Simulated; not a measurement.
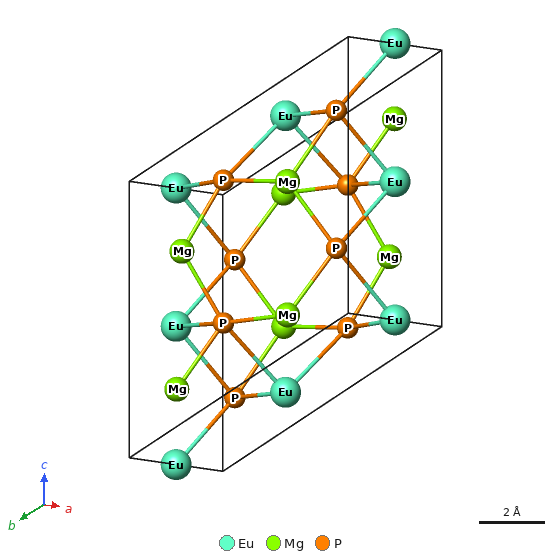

An orthographic ball-and-stick view of the structure, from a general direction. The supercell is outlined; an atom on or near a face, edge or corner is repeated at each equivalent position. The host is EuMg2P2, in a cell of 20 sites, and the cell is neutral.

### What defect is present?

An europium vacancy. Around the empty site lie six P and six Mg at about 3.1 to 3.5 Å.

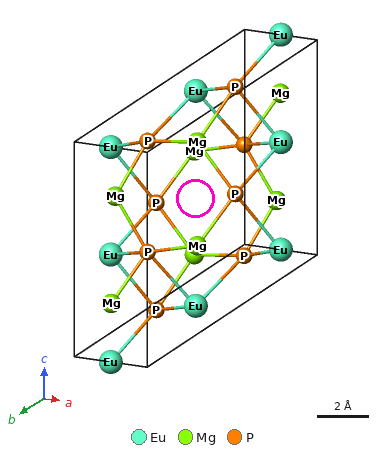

The same cell with a ring at the defect's site.

The atoms were relaxed in the host's cell with DFT PBE, scalar-relativistic, plane waves, PAW.

The PBE relaxation behind this (19 atoms in its input) needed 60 s (wall time) on 8 threads of Arm Neoverse V1, with a peak memory of 2.2 GiB. The machine was shared, and the program was a development build.
